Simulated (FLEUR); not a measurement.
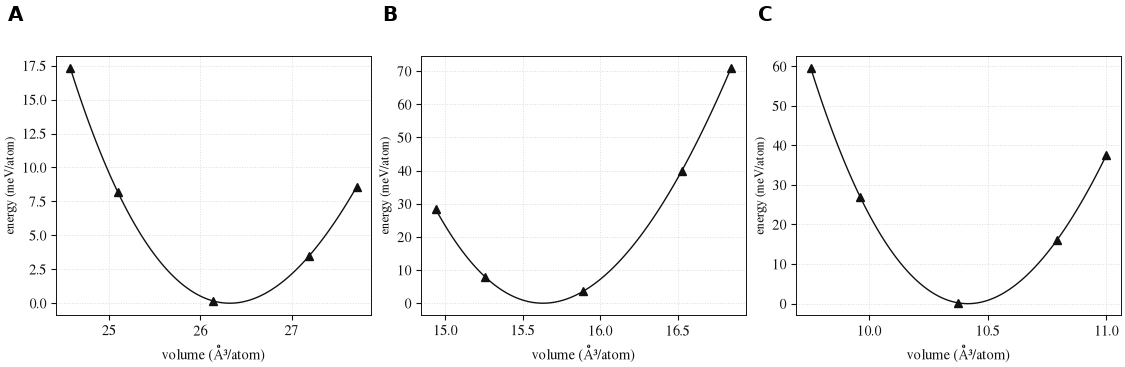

Each panel shows the energy against volume for one of these solids: In, I4/mmm (No. 139); Mo, Im-3m (No. 229); WC, P-6m2 (No. 187).

Calculation (FLEUR MaX-R8.1 (later development tree)): all-electron LAPW DFT, no spin polarisation; energies at scaled volumes of the given cell, shape and fractions fixed, counted from the fit's minimum, third-order Birch-Murnaghan fit. Level: r2SCAN.

Question: Match the panels to the solids.

Answer: A is In (energy from 0.16 meV/atom to 17.33 meV/atom, V0 26.32 Å³/atom, B0 41.6 GPa); B is Mo (energy from 3.65 meV/atom to 70.99 meV/atom, V0 15.63 Å³/atom, B0 274 GPa); C is WC (energy from 0.18 meV/atom to 59.51 meV/atom, V0 10.42 Å³/atom, B0 404 GPa).

For In, limits of the calculation: the atomic fractions, and in a volume scan the shape, are frozen while scaling, which makes layered, chain and framework solids too stiff.

For WC, limits of the calculation: the atomic fractions, and in a volume scan the shape, are frozen while scaling, which makes layered, chain and framework solids too stiff.
